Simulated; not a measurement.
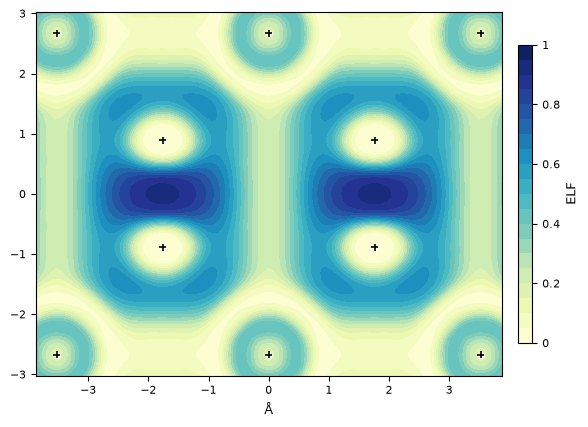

The ELF on a plane through atoms (crosses mark nuclei in the plane).

Theory: DFT PBE, scalar-relativistic, plane waves, PAW.

Candidates:
A. MgB2, a = 3.09 Å, b = 3.09 Å, c = 3.52 Å, α = 90.00°, β = 90.00°, γ = 120.00°. Space group P6/mmm.
B. SiNi, a = 3.09 Å, b = 3.28 Å, c = 4.73 Å, α = 90.00°, β = 90.00°, γ = 90.00°. Space group Pmmn; changed on purpose from its base cell (volume × 1.02, shape and atoms relaxed); computed pressure about −3 GPa in this cell; computed without spin polarisation.
C. BaTiO3, a = 5.73 Å, b = 5.73 Å, c = 7.07 Å, α = 90.00°, β = 90.00°, γ = 120.00°. Space group R3m; computed without spin polarisation.

Question: Which candidate gave the map?

Answer: Candidate A: MgB2 on the (110) plane of the conventional cell, which holds Mg and B. B–B (1.78 Å): the ELF peaks at about 0.90 between the atoms. Mg–B (2.51 Å): the ELF peaks at about 0.60 in the valence shell of B, 0.9 Å from its nucleus, and is about 0.40 at the midpoint.

Time and hardware: 3 timed runs behind this (inputs of 3 to 5 atoms) took 5.6 s to 2 min of wall time each, on 1 to 2 threads of Arm Neoverse N1 or Arm Neoverse V1. The hosts were shared with other jobs. The program was a development build.
